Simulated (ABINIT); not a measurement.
**Optical-spectrum calculation, with input and output: NbAs (part 1 of 2)**

The run: optical-spectrum calculation of NbAs (4 atoms in the cell). Method and program: Kohn-Sham DFT of a periodic cell, LDA, PseudoDojo NC SR LDA v0.4.1 standard, no spin polarisation (ABINIT 10.8.3).

The structure derives from an entry of the Crystallography Open Database.

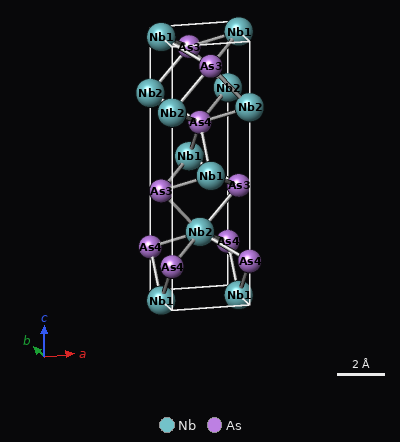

Fig. 1: The structure (ball-and-stick view of the cell 2 times as large as that of the calculation, set on its symmetry axes, seen slightly off an axis; atoms are numbered from 1 in the order of the input). An atom can appear more than once, as a periodic image.

### Results in brief

- outcome: converged
- space group (tolerance 0.01 Å): I4₁md (109)
- electrons treated: 56
- free energy: −9163.5121 eV
- Fermi energy: 11.224 eV
- gap on the k-point mesh: none (metallic)
- pressure: −5.73 GPa
- largest force (length of the vector): 0.273 eV/Å
- hardware: 4 threads of Intel Xeon @ 2.50GHz (Skylake/Cascade Lake), 189 GiB of memory available, shared host

Further notes kept with the run: Slow version without MPI-IO support. Processors send data to master. Points of doubt noted for this run: no intraband term. The cell is under a tension of 5.7 GPa at this level, so it is not at its volume of zero pressure.

### Input file
```
# Datasets
ndtset 3

# Pseudopotentials
pp_dirpath "./"
pseudos "Nb.upf, As.upf"

# Structure
acell 11.9610433297 11.9610433297 11.9610433297
rprim
    -0.2726671698     0.2726671698     0.9226620340
     0.2726671698    -0.2726671698     0.9226620340
     0.2726671698     0.2726671698    -0.9226620340
ntypat 2
znucl 41 33
natom 4
typat 1 1 2 2
xred
            1/2            0.0            1/2
            3/4            3/4            0.0
   0.9160000000   0.4160000000            1/2
   0.1660000000   0.1660000000            0.0

# Plane-wave basis
ecut 1088.455450 eV

# k points
ngkpt 12 12 12
nshiftk 1
shiftk 0.0 0.0 0.0
istwfk *1

# Exchange and correlation
ixc 7

# Bands and occupations
occopt 3
tsmear 0.00183747

# SCF cycle
nstep 80

# Output
iomode 3
prteig 0
prtebands 0

# Dataset 1: ground state
nband1 34
tolvrs1 1.0e-12
prtden1 1
prtwf1 0
kptopt1 1

# Dataset 2: empty bands at fixed density
iscf2 -3
getden2 1
nband2 40
nbdbuf2 4
tolwfr2 1.0e-12
nstep2 120
prtden2 0
kptopt2 1

# Dataset 3: wave functions and velocity matrix elements in the full zone
optdriver3 8
wfk_task3 "wfk_optics_fullbz"
getwfk3 2
nband3 36
kptopt3 1
prtevk3 1
inclvkb3 2
```

### File optic.abi
```
&FILES
 ddkfile_1 = 'runo_DS3_1_EVK.nc',
 ddkfile_2 = 'runo_DS3_2_EVK.nc',
 ddkfile_3 = 'runo_DS3_3_EVK.nc',
 wfkfile = 'runo_DS3_WFK.nc'
/
&PARAMETERS
 broadening = 0.005512,
 domega = 0.002,
 maxomega = 0.8,
 scissor = 0.000000,
 tolerance = 0.002
/
&COMPUTATIONS
 num_lin_comp = 2,
 lin_comp = 11,33,
 num_nonlin_comp = 0
/
```

Launch command:
```bash
mpirun --bind-to none -np 4 abinit run.abi > log 2>&1
optic optic.abi > optic.log 2>&1
```

### The program's output
```
.Version 10.8.3 of ABINIT
 DATASET    1 : space group I4_1 m d (#109); Bravais tI (body-center tetrag.)
================================================================================
 Values of the parameters that define the memory need for DATASET  1.
     intxc =       0    ionmov =       0      iscf =       7    lmnmax =       6
     lnmax =       6     mgfft =      72  mpssoang =       3    mqgrid =    3001
     natom =       4  nloc_mem =       1    nspden =       1   nspinor =       1
    nsppol =       1      nsym =       8    n1xccc =    2501    ntypat =       2
    occopt =       3   xclevel =       1
       mpw =        5715          nfft =      373248          nkpt =         163
================================================================================
================================================================================

 DATASET    2 : space group I4_1 m d (#109); Bravais tI (body-center tetrag.)
================================================================================
 Values of the parameters that define the memory need for DATASET  2.
     intxc =       0    ionmov =       0      iscf =      -3    lmnmax =       6
     lnmax =       6     mgfft =      72  mpssoang =       3    mqgrid =    3001
     natom =       4  nloc_mem =       1    nspden =       1   nspinor =       1
    nsppol =       1      nsym =       8    n1xccc =    2501    ntypat =       2
    occopt =       3   xclevel =       1
       mpw =        5715          nfft =      373248          nkpt =         163
================================================================================
================================================================================

 DATASET    3 : space group I4_1 m d (#109); Bravais tI (body-center tetrag.)
================================================================================
 Values of the parameters that define the memory need for DATASET  3.
     intxc =       0    ionmov =       0      iscf =       7    lmnmax =       6
     lnmax =       6     mgfft =      72  mpssoang =       3    mqgrid =    3001
     natom =       4  nloc_mem =       1    nspden =       1   nspinor =       1
    nsppol =       1      nsym =       8    n1xccc =    2501    ntypat =       2
    occopt =       3   xclevel =       1
       mpw =        5715          nfft =      373248          nkpt =         163
================================================================================
================================================================================

--------------------------------------------------------------------------------
------------- Echo of variables that govern the present computation ------------
--------------------------------------------------------------------------------
 -outvars: echo values of preprocessed input variables --------
            acell      1.1961043330E+01  1.1961043330E+01  1.1961043330E+01 Bohr
              amu      9.29063800E+01  7.49215900E+01
             ecut      4.00000000E+01 Hartree
           getden1          0
           getden2          1
           getden3          0
           getwfk1          0
           getwfk2          0
           getwfk3          2
             iscf1          7
             iscf2         -3
             iscf3          7
                       outvar_i_n : Printing only first  50 k-points.
              ixc           7
           jdtset        1    2    3
                       outvar_i_n : Printing only first  50 k-points.
         kptrlatt       12    0    0      0   12    0      0    0   12
          kptrlen      7.82732120E+01
            natom           4
            nband1         34
            nband2         40
            nband3         36
           nbdbuf1          0
           nbdbuf2          4
           nbdbuf3          0
           ndtset           3
            ngfft          72      72      72
             nkpt         163
            nstep1         80
            nstep2        120
            nstep3         80
             nsym           8
           ntypat           2
                       prtocc : prtvol=0, do not print more k-points.
                       prtocc : prtvol=0, do not print more k-points.
                       prtocc : prtvol=0, do not print more k-points.
           occopt           3
        optdriver1          0
        optdriver2          0
        optdriver3          8
           prtden1          1
           prtden2          0
           prtden3          1
        prtebands           0
           prteig           0
           prtevk1          0
           prtevk2          0
           prtevk3          1
            prtwf1          0
            prtwf2          1
            prtwf3          1
            rprim     -2.7266716980E-01  2.7266716980E-01  9.2266203400E-01
                       2.7266716980E-01 -2.7266716980E-01  9.2266203400E-01
                       2.7266716980E-01  2.7266716980E-01 -9.2266203400E-01
          spgroup         109
           tolvrs1     1.00000000E-12
           tolvrs2     0.00000000E+00
           tolvrs3     0.00000000E+00
           tolwfr1     0.00000000E+00
           tolwfr2     1.00000000E-12
           tolwfr3     0.00000000E+00
           tsmear      1.83747000E-03 Hartree
            typat      1  1  2  2
         wfk_task1          0
         wfk_task2          0
         wfk_task3          7
                       outvars : Printing only first  50 k-points.
           xangst      0.0000000000E+00  1.7258499990E+00  0.0000000000E+00
                      -7.4270449861E-18 -7.4270449861E-18  8.7599999937E+00
                      -2.1330486495E-16  1.7258499990E+00  4.8588799965E+00
                       1.3529402909E-17 -1.6817108156E-17  1.9388799986E+00
            xcart      0.0000000000E+00  3.2613838326E+00  0.0000000000E+00
                      -1.4035080949E-17 -1.4035080949E-17  1.6554000851E+01
                      -4.0308777608E-16  3.2613838326E+00  9.1819524720E+00
                       2.5566866144E-17 -3.1779728644E-17  3.6639521884E+00
             xred      5.0000000000E-01  1.6717912244E-17  5.0000000000E-01
                       7.5000000000E-01  7.5000000000E-01 -4.3034128055E-18
                       9.1600000000E-01  4.1600000000E-01  5.0000000000E-01
                       1.6600000000E-01  1.6600000000E-01 -9.5248870094E-19
            znucl       41.00000   33.00000

================================================================================

 chkinp: Checking input parameters for consistency, jdtset=   1.

 chkinp: Checking input parameters for consistency, jdtset=   2.

 chkinp: Checking input parameters for consistency, jdtset=   3.

================================================================================
== DATASET  1 ==================================================================

--- !DatasetInfo
iteration_state: {dtset: 1, }
dimensions: {natom: 4, nkpt: 163, mband: 34, nsppol: 1, nspinor: 1, nspden: 1, mpw: 5715, }
cutoff_energies: {ecut:  40.0, pawecutdg:  -1.0, }
electrons: {nelect:   5.60000000E+01, charge:   0.00000000E+00, occopt:   3.00000000E+00, tsmear:   1.83747000E-03, }
meta: {optdriver: 0, ionmov: 0, optcell: 0, iscf: 7, paral_kgb: 0, }
...

 Exchange-correlation functional for the present dataset will be:
  LDA: Perdew-Wang 92 LSD fit to Ceperley-Alder data - ixc=7
  J.P.Perdew and Y.Wang, PRB 45, 13244 (1992)

 Real(R)+Recip(G) space primitive vectors, cartesian coordinates (Bohr,Bohr^-1):
 R(1)= -3.2613838  3.2613838 11.0360006  G(1)=  0.0000000  0.1533092  0.0453063
 R(2)=  3.2613838 -3.2613838 11.0360006  G(2)=  0.1533092  0.0000000  0.0453063
 R(3)=  3.2613838  3.2613838-11.0360006  G(3)=  0.1533092  0.1533092  0.0000000
 Unit cell volume ucvol=  4.6954318E+02 bohr^3
 Angles (23,13,12)=  1.48353918E+02  1.48353918E+02  4.53631816E+01 degrees

 getcut: wavevector=  0.0000  0.0000  0.0000  ngfft=  72  72  72
         ecut(hartree)=     40.000   => boxcut(ratio)=   2.11511

--- Pseudopotential description ------------------------------------------------
- pspini: atom type   1  psp file is ./Nb.upf
  41.00000  13.00000  180309                  znucl, zion, pspdat
12 -1012 2 -1 1640                            pspcod,pspxc,lmax,lloc,mmax
     nproj     2     2     2

- pspini: atom type   2  psp file is ./As.upf
  33.00000  15.00000  180309                  znucl, zion, pspdat
12 -1012 2 -1 1326                            pspcod,pspxc,lmax,lloc,mmax
     nproj     2     2     2

   4.89078247E+03                                ecore*ucvol(ha*bohr**3)
--------------------------------------------------------------------------------

================================================================================

--- !BeginCycle
iteration_state: {dtset: 1, }
solver: {iscf: 7, nstep: 80, nline: 4, wfoptalg: 0, }
tolerances: {tolvrs: 1.00E-12, }
...

     iter   Etot(hartree)      deltaE(h)  residm     vres2
 ETOT  1  -334.78088457248    -3.348E+02 1.337E+00 1.162E+03
 ETOT  2  -336.74382750868    -1.963E+00 9.177E-02 1.079E+02
 ETOT  3  -336.75151465674    -7.687E-03 2.648E-02 2.407E+01
 ETOT  4  -336.75278094632    -1.266E-03 1.366E-02 1.186E+00
 ETOT  5  -336.75285318767    -7.224E-05 9.391E-03 7.997E-02
 ETOT  6  -336.75285769110    -4.503E-06 6.061E-03 6.253E-03
 ETOT  7  -336.75285812060    -4.295E-07 4.760E-03 9.873E-06
 ETOT  8  -336.75285813242    -1.182E-08 3.417E-03 1.118E-06
 ETOT  9  -336.75285813356    -1.141E-09 2.171E-03 5.766E-08
 ETOT 10  -336.75285813367    -1.099E-10 1.432E-03 1.290E-09
 ETOT 11  -336.75285813368    -5.514E-12 1.268E-03 3.971E-10
 ETOT 12  -336.75285813368    -3.979E-13 1.017E-03 1.102E-12
 ETOT 13  -336.75285813369    -1.614E-11 6.405E-04 3.608E-12
 ETOT 14  -336.75285813369     2.956E-12 6.071E-04 9.595E-16

 At SCF step   14       vres2   =  9.60E-16 < tolvrs=  1.00E-12 =>converged.

 Cartesian components of stress tensor (hartree/bohr^3)
  sigma(1 1)=  2.12408606E-04  sigma(3 2)=  0.00000000E+00
  sigma(2 2)=  2.12408606E-04  sigma(3 1)=  0.00000000E+00
  sigma(3 3)=  1.59275975E-04  sigma(2 1)=  0.00000000E+00

--- !ResultsGS
iteration_state: {dtset: 1, }
comment   : Summary of ground state results
lattice_vectors:
- [ -3.2613838,   3.2613838,  11.0360006, ]
- [  3.2613838,  -3.2613838,  11.0360006, ]
- [  3.2613838,   3.2613838, -11.0360006, ]
lattice_lengths: [  11.96104,   11.96104,   11.96104, ]
lattice_angles: [148.354, 148.354,  45.363, ] # degrees, (23, 13, 12)
lattice_volume:   4.6954318E+02
convergence: {deltae:  2.956E-12, res2:  9.595E-16, residm:  6.071E-04, diffor: null, }
etotal    :  -3.36752858E+02
entropy   :   0.00000000E+00
fermie    :   4.12487924E-01
cartesian_stress_tensor: # hartree/bohr^3
- [  2.12408606E-04,   0.00000000E+00,   0.00000000E+00, ]
- [  0.00000000E+00,   2.12408606E-04,   0.00000000E+00, ]
- [  0.00000000E+00,   0.00000000E+00,   1.59275975E-04, ]
pressure_GPa:  -5.7282E+00
xred      :
- [  5.0000E-01,   1.6718E-17,   5.0000E-01, Nb]
- [  7.5000E-01,   7.5000E-01,  -4.3034E-18, Nb]
- [  9.1600E-01,   4.1600E-01,   5.0000E-01, As]
- [  1.6600E-01,   1.6600E-01,  -9.5249E-19, As]
cartesian_forces: # hartree/bohr
- [ -5.61570697E-19,  -1.42893244E-18,  -5.30997037E-03, ]
- [ -9.54439146E-19,  -1.82180088E-18,  -5.30997037E-03, ]
- [  1.62536666E-18,   2.49272840E-18,   5.30997037E-03, ]
- [ -1.09356816E-19,   7.58004922E-19,   5.30997037E-03, ]
force_length_stats: {min:   5.30997037E-03, max:   5.30997037E-03, mean:   5.30997037E-03, }
...

 Integrated electronic density in atomic spheres:
```
